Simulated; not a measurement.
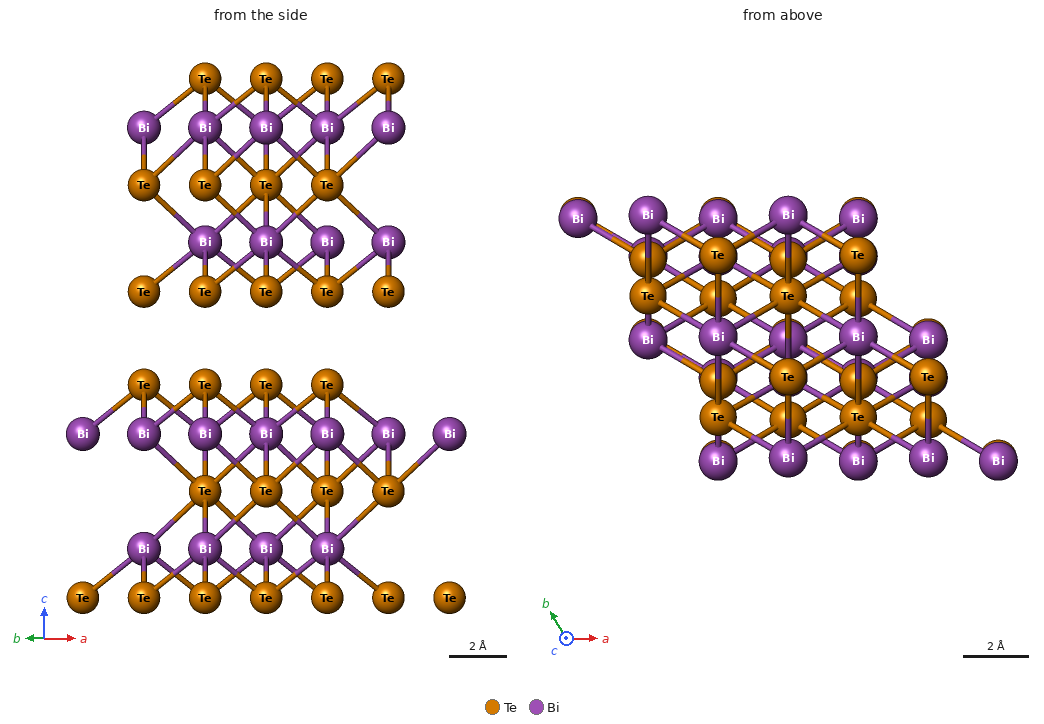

A ball-and-stick picture of a periodic slab, seen from the side and from above. The surface normal points up in side views; the vacuum is left out. 2×2 cells are drawn in the plane, with atoms at the edges repeated.

The cell holds 4 Bi, 6 Te.

Question: With which atoms do the two faces end?

Answer: The top face ends in Te, the bottom face in Te. The two faces are alike.

Question: Estimate the thickness.

Answer: About 18 Å from the lowest to the highest atom.

Question: Name the atomic layers in order from the top face down.

Answer: Ten planes: Te / Bi / Te / Bi / Te / Te / Bi / Te / Bi / Te.

The starting point was a structure based on an entry of the Crystallography Open Database, from which, or from its relaxed cell, a slab was cut. The atomic positions were relaxed with the program, DFT PBE+D3(BJ), scalar-relativistic, plane waves, PAW, with some atoms or coordinates held.

Run time: the PBE+D3(BJ) relaxation behind this (10 atoms in its input) took 2 min on 4 threads of AMD EPYC 9R45 (Zen 5), with a peak memory of 3.5 GiB. The host was shared, and the program was a development build.
